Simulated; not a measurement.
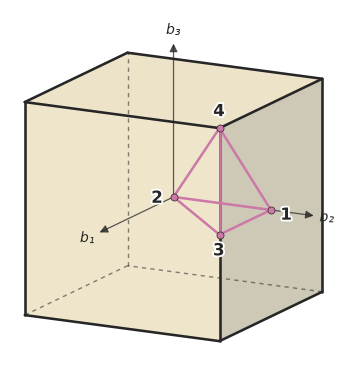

The first Brillouin zone of a simple cubic lattice (cP; extended symbol cP2) is drawn with its special points numbered. Crystal: Tb3InN, coordinates from a relaxation with DFT, PAW plane waves, pbe. Geometry calculated from the standardised cell; symmetry tolerance 0.002 Å.

a = 4.848 Å, b = 4.848 Å, c = 4.848 Å, α = 90.00°, β = 90.00°, γ = 90.00°.

Labels and path follow the convention of Hinuma et al. (2017), as computed by seekpath; the arrows show the directions of the reciprocal primitive vectors b₁, b₂, b₃, in which coordinates are given.

**Which special point is each number?**

```json
{"no.": "1", "label": "X", "coordinates": "(0, 1/2, 0)"}
{"no.": "2", "label": "Γ", "coordinates": "(0, 0, 0)"}
{"no.": "3", "label": "M", "coordinates": "(1/2, 1/2, 0)"}
{"no.": "4", "label": "R", "coordinates": "(1/2, 1/2, 1/2)"}
```

Run time: the run behind this (5 atoms in its input) took 40 s of wall time on 2 threads of Intel Xeon 6975P-C (Granite Rapids). The host was shared with other jobs. The program was a development build.
